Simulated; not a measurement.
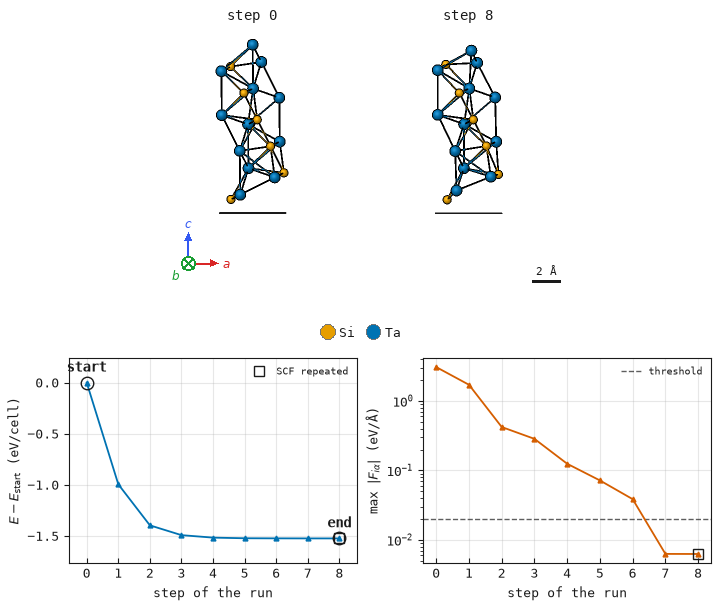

First and last geometry of a relaxation of a slab of composition Ta₂Si (cut from the I4/mcm phase), with the history of the run. A ball-and-stick model of the cell of the calculation, outlined in the plane, without the vacuum (origin shifted), seen along the b axis.

The slab is the (1 0 1) face of Ta2Si.

All numbers below come from DFT PBEsol, scalar-relativistic, plane waves, PAW.

Input
```yaml
crystal:
  lattice:
    - [5.0179442176, 0.0, 0.0]
    - [1.2654370604, 4.8557628873, 0.0]
    - [0.0, 0.0, 26.3456033429]
  atoms:
    - { symbol: Si, position: [0.6979085772, 0.6979085772, 0.2846774812] }
    - { symbol: Ta, position: [0.836760246, 0.1628926344, 0.2975290985] }
    - { symbol: Ta, position: [0.3576626264, 0.031530238, 0.345741973] }
    - { symbol: Si, position: [0.4965142953, 0.4965142953, 0.3585935904] }
    - { symbol: Ta, position: [0.9614983525, 0.6353659641, 0.3714452077] }
    - { symbol: Ta, position: [0.8301359561, 0.1562683445, 0.4196580822] }
    - { symbol: Si, position: [0.2951200134, 0.2951200134, 0.4325096995] }
    - { symbol: Ta, position: [0.4339716822, 0.7601040706, 0.4453613169] }
    - { symbol: Ta, position: [0.9548740627, 0.6287416743, 0.4935741913] }
    - { symbol: Si, position: [0.0937257315, 0.0937257315, 0.5064258087] }
    - { symbol: Ta, position: [0.5587097887, 0.2325774003, 0.519277426] }
    - { symbol: Ta, position: [0.4273473924, 0.7534797808, 0.5674903005] }
    - { symbol: Si, position: [0.8923314496, 0.8923314496, 0.5803419178] }
    - { symbol: Ta, position: [0.0311831184, 0.3573155068, 0.5931935352] }
    - { symbol: Ta, position: [0.5520854989, 0.2259531105, 0.6414064096] }
    - { symbol: Si, position: [0.6909371677, 0.6909371677, 0.654258027] }
    - { symbol: Ta, position: [0.1559212249, 0.8297888365, 0.6671096444] }
    - { symbol: Ta, position: [0.0245588286, 0.350691217, 0.7153225188] }
basis:
  ecutwfc: 420
kpoints:
  mp_grid: { grid: [7, 7, 1] }
hamiltonian:
  xc: pbesol
scf:
  occupations: { method: gaussian, width: 0.1 }
output:
  forces: true
  eigenvalues: true
  write_density: true
  write_potential: true
  elf: true
  volumetric_format: npy
relax:
  adjacent_minimum: "off"
  f_tol: 0.02
  max_steps: 60
efield:
  axis: 3
  dipole_correction: true
  ramp_width: 0.04
```

Command:
```bash
dft run input.yaml --threads 4 --pin off --max-ram 9216MiB --backend cpu --events-out ev --progress --plain --runs-dir out
```

Question: What do the curves and the structures tell?

Answer: It converged. The atom that moves furthest relative to the structure's centre is Ta18 (0.48 Å at 24° to the normal (−c side)). Largest moves by element: Ta 0.48 Å, Si 0.19 Å. The lattice vectors keep their values. Some distances before and after: Ta14–Ta18 3.218 → 2.782 Å, Ta15–Ta18 3.218 → 2.791 Å, Ta2–Ta6 3.218 → 2.896 Å, Ta2–Ta5 3.218 → 2.914 Å. Among the angles between lasting bonds that change: Ta15–Ta18–Si16 96.6° → 113.4°, Ta15–Ta18–Ta15 101.8° → 118.1°, Ta17–Ta18–Ta17 120.9° → 136.7°. The energy falls by 1.523 eV per cell of the calculation in 7 accepted moves (8 points after the start). Largest force component: 3.1 eV/Å at the start, 0.0063 eV/Å at the end. 1 step only repeated the SCF at the same geometry.

Cost: the PBEsol relaxation behind this (18 atoms in its input) needed 14 min (wall time) on 4 threads of Arm Neoverse V1, with a peak memory of 2.4 GiB. The host was shared, and the program was a development build.
